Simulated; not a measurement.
# Calculations on YHg

## 1. Relaxation

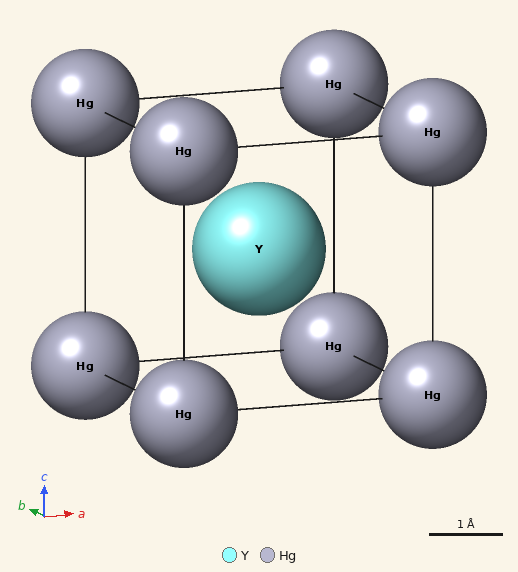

Starting structure of a crystal of YHg (set up in Pm-3m). A spheres-only model of the cell of the calculation, seen slightly off an axis.

All numbers below come from an electronic-structure code, DFT PBEsol, scalar-relativistic, plane waves, PAW.

The input:
```yaml
crystal:
  lattice:
    - [3.682, 0.0, 0.0]
    - [0.0, 3.682, 0.0]
    - [0.0, 0.0, 3.682]
  atoms:
    - { symbol: "Y", position: [0.5, 0.5, 0.5] }
    - { symbol: Hg, position: [0.0, 0.0, 0.0] }
basis:
  ecutwfc: 420
kpoints:
  mp_grid: { grid: [12, 12, 12] }
hamiltonian:
  xc: pbesol
scf:
  occupations: { method: gaussian, width: 0.1 }
output:
  forces: true
  stress: true
  eigenvalues: true
  write_density: true
  write_potential: true
  elf: true
  volumetric_format: npy
relax:
  adjacent_minimum: "off"
  f_tol: 0.005
  max_steps: 80
  cell: { stress_tol: 0.05 }
```

Launched with:
```bash
dft run input.yaml --threads 1 --pin off --max-ram 2560MiB --backend cpu --events-out ev --progress --plain --runs-dir out
```

Where does the relaxation end?

Answer. No atom moves by more than 0.005 Å relative to the cell. The drawn cell changes as follows: a = b = c 3.682 → 3.666 Å (−0.4 %); the volume changes by −1.3 %. Some distances before and after: Y1–Hg2 3.189 → 3.175 Å. The space group stays Pm-3m (No. 221). After 2 accepted moves (3 points after the start) the energy has fallen by 2.0 meV per cell of the calculation. All forces vanish by symmetry, so only the cell relaxes. The pressure goes from −0.95 to −0.01 GPa. The SCF was repeated once at an unchanged geometry on a basis and grid sized afresh for the cell, which shifted the energy by 0.1 meV per cell of the calculation at most.

Step by step:

```
step  E − E(0), meV/atom  pressure, GPa  volume, Å³/atom                      note
   0                0.00          -0.95           24.959                          
   1               -0.64           0.66           24.417                          
   2               -1.04          -0.01           24.635                          
   3               -0.99          -0.01           24.635  same geometry, new basis
```

## 2. A change

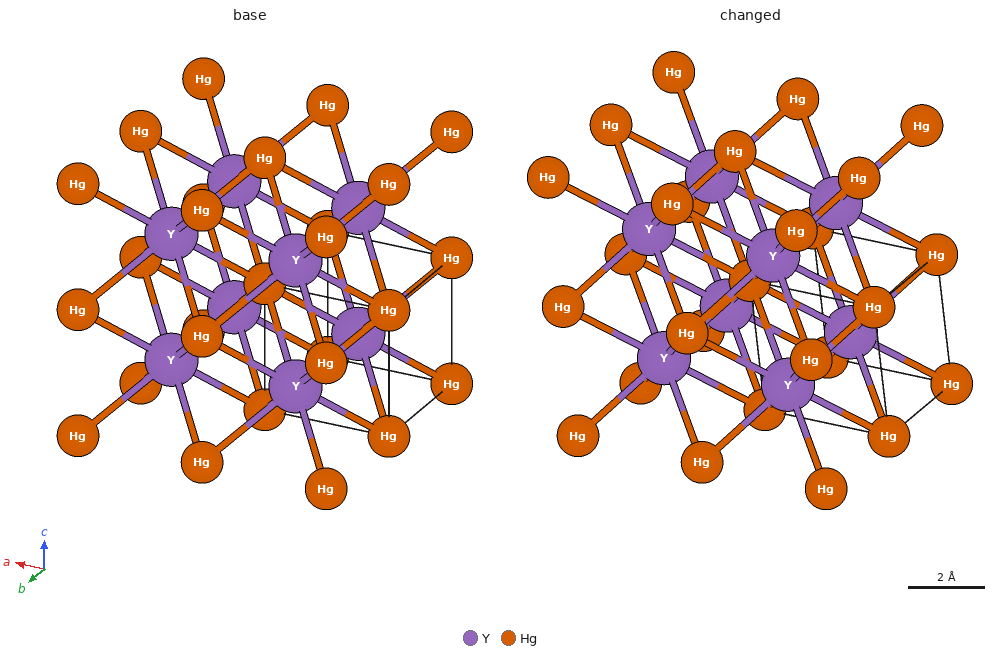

Left: solid YHg (set up in Pm-3m). Right: the same structure after one change, at the same scale. A ball-and-stick model of the cell of the calculation, repeated 2 × 2 × 2 with one cell outlined, seen from a free direction.

These are results of DFT PBEsol, scalar-relativistic, plane waves, PAW, not measurements. Set-up: plane-wave cutoff 420 eV; k-point mesh 14 × 14 × 14; occupations gaussian; smearing width 0.1 eV; no spin polarisation.

**What was changed?**

Shear of c along a, +12.0 %, is applied. Symmetry leaves the atoms no freedom, so this is a single point.

**What does the change do?**

Energy change: +41.3 meV per atom. The pressure goes from 0.0 to 0.6 GPa. The principal stresses (compression positive) are 4.9 GPa along [1 0 −1], 0.6 GPa along b, −3.8 GPa along [1 0 1]. All forces vanish by symmetry. Among the bonded contacts that change: Hg–Y 3.175 → 3.053 to 3.307 Å. The space group (tolerance 0.01 Å) goes from Pm-3m (No. 221) to P2/m (No. 10).

## 3. Series

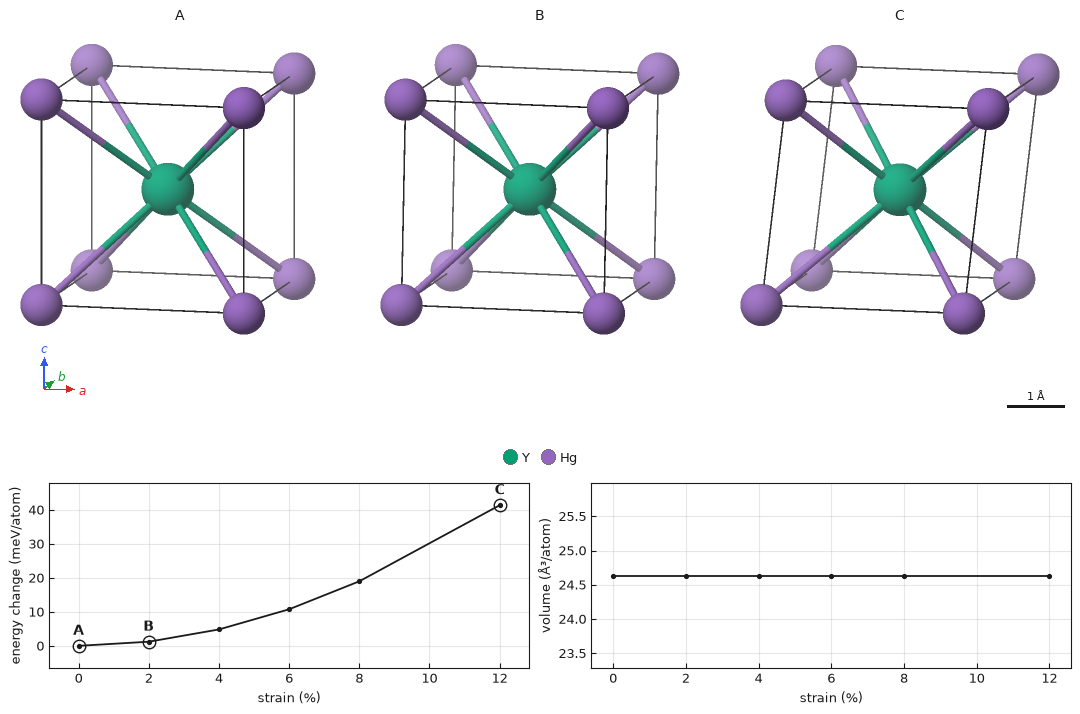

Members of a series of calculations on solid YHg (set up in Pm-3m), marked on the first curve. A ball-and-stick model of the cell of the calculation, seen slightly off an axis.

The calculation used DFT PBEsol, scalar-relativistic, plane waves, PAW. Set-up: plane-wave cutoff 420 eV; k-point mesh 14 × 14 × 14; occupations gaussian; smearing width 0.1 eV; no spin polarisation.

Which kind of strain is it, and how does the structure respond?

Shear of c along a, cell held, atoms relaxed. A (strain 0.0 %): energy change 0.0 meV/atom, volume 24.63 Å³ per atom. B (strain 2.0 %): energy change 1.2 meV/atom, volume 24.63 Å³ per atom. C (strain 12.0 %): energy change 41.3 meV/atom, volume 24.63 Å³ per atom. The rest compares A with C. The drawn cell changes at constant volume: a = b unchanged at 3.666 Å, c 3.666 → 3.692 Å (+0.7 %), β 90.0° → 83.2°. Among the bonded contacts that change: Hg–Y 3.175 → 3.053 to 3.307 Å.

Wall-clock times with 2 atoms in the input, where recorded: PBEsol single point (6 runs), 4.2 to 10 s each; PBEsol cell relaxation, 17 s. They ran on one thread of AMD EPYC 9R45 (Zen 5) or Arm Neoverse V2. This isn't a like-for-like benchmark. The hosts were shared with other jobs. The program was a development build.
